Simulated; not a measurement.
Input

```
crystal:
  lattice:
    - [4.2511893084, 0.0, 5.2149190314]
    - [-5.1282203869, 5.2112696551, 0.0073855387]
    - [-5.1282203869, -5.2112696551, 0.0073855387]
  atoms:
    - { symbol: Zr, position: [0.7906139649, 0.0122814401, 0.0555219687] }
    - { symbol: Zr, position: [0.7906139649, 0.5122814401, 0.5555219687] }
    - { symbol: Zr, position: [0.2906139649, 0.5555219687, 0.0122814401] }
    - { symbol: Zr, position: [0.2906139649, 0.0555219687, 0.5122814401] }
    - { symbol: Zr, position: [0.7093860351, 0.9444780313, 0.4877185599] }
    - { symbol: Zr, position: [0.7093860351, 0.4444780313, 0.9877185599] }
    - { symbol: Zr, position: [0.2093860351, 0.4877185599, 0.4444780313] }
    - { symbol: Zr, position: [0.2093860351, 0.9877185599, 0.9444780313] }
    - { symbol: O, position: [0.8412436011, 0.9673187694, 0.8038932473] }
    - { symbol: O, position: [0.8412436011, 0.4673187694, 0.3038932473] }
    - { symbol: O, position: [0.3412436011, 0.8038932473, 0.4673187694] }
    - { symbol: O, position: [0.3412436011, 0.3038932473, 0.9673187694] }
    - { symbol: O, position: [0.0203395978, 0.3633400019, 0.1056123141] }
    - { symbol: O, position: [0.0203395978, 0.8633400019, 0.6056123141] }
    - { symbol: O, position: [0.4796604022, 0.8943876859, 0.1366599981] }
    - { symbol: O, position: [0.4796604022, 0.3943876859, 0.6366599981] }
    - { symbol: O, position: [0.5203395978, 0.6056123141, 0.3633400019] }
    - { symbol: O, position: [0.5203395978, 0.1056123141, 0.8633400019] }
    - { symbol: O, position: [0.9796604022, 0.1366599981, 0.3943876859] }
    - { symbol: O, position: [0.9796604022, 0.6366599981, 0.8943876859] }
    - { symbol: O, position: [0.6587563989, 0.6961067527, 0.0326812306] }
    - { symbol: O, position: [0.6587563989, 0.1961067527, 0.5326812306] }
    - { symbol: O, position: [0.1587563989, 0.5326812306, 0.6961067527] }
    - { symbol: O, position: [0.1587563989, 0.0326812306, 0.1961067527] }
basis:
  ecutwfc: 420
  xc_grid: 2
kpoints:
  mp_grid: { grid: [2, 2, 2], shift: [0.5, 0.5, 0.5] }
hamiltonian:
  xc: pbesol
scf:
  occupations: { method: gaussian, width: 0.01 }
output:
  forces: true
  stress: true
  eigenvalues: true
  write_density: true
  write_potential: true
  elf: true
  volumetric_format: npy
```

Launched as:

```sh
dft run input.yaml --threads 4 --pin off --max-ram 10240MiB --backend cpu --events-out ev --progress --plain --runs-dir out
```

Space group P2₁/c; a cell that goes back to a database of computed crystals (as listed there, or changed since), not necessarily the ambient phase.

Theory: DFT PBEsol, scalar-relativistic, plane waves, PAW.

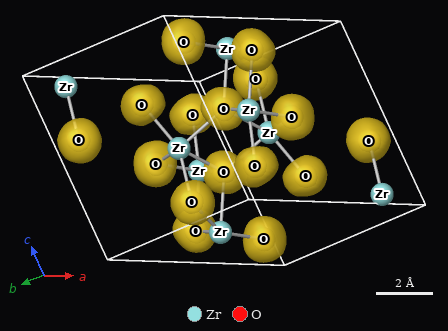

ZrO₂. Isosurface of the ELF at 0.75 (yellow), seen at an oblique angle. Core shells and regions of very low density are left out. Sticks mark near contacts.

Core electrons are frozen (PAW), and the valence fields are smoothed inside the atomic spheres.

Q: Where are the electrons localised?

A: The ELF exceeds this value in 16 regions wrapped around O (the valence shell of each), counted in one cell of 24 atoms. Any copies at cell faces, edges or corners count once.

Values along some short contacts:
Zr–O (2.05 Å): the ELF peaks at about 0.85 in the valence shell of O, 0.6 Å from its nucleus, and drops to about 0.25 between the two atoms (no shared electron pair shows on this line). Zr–O (2.15 Å): the ELF peaks at about 0.85 in the valence shell of O, 0.6 Å from its nucleus, and drops to about 0.20 between the two atoms; no localised pair shows between them.

Q: Does the calculation give a band gap?

A: It is gapped, with a Kohn–Sham gap of 3.9 eV at the computed k-points, an upper bound to the gap of this method.

A run of the PBEsol single point behind this (24 atoms in its input) needed 2.7 s of wall time on 4 threads of Arm Neoverse V2, with a peak memory of 0.82 GiB. The host was shared, and the program was a development build.
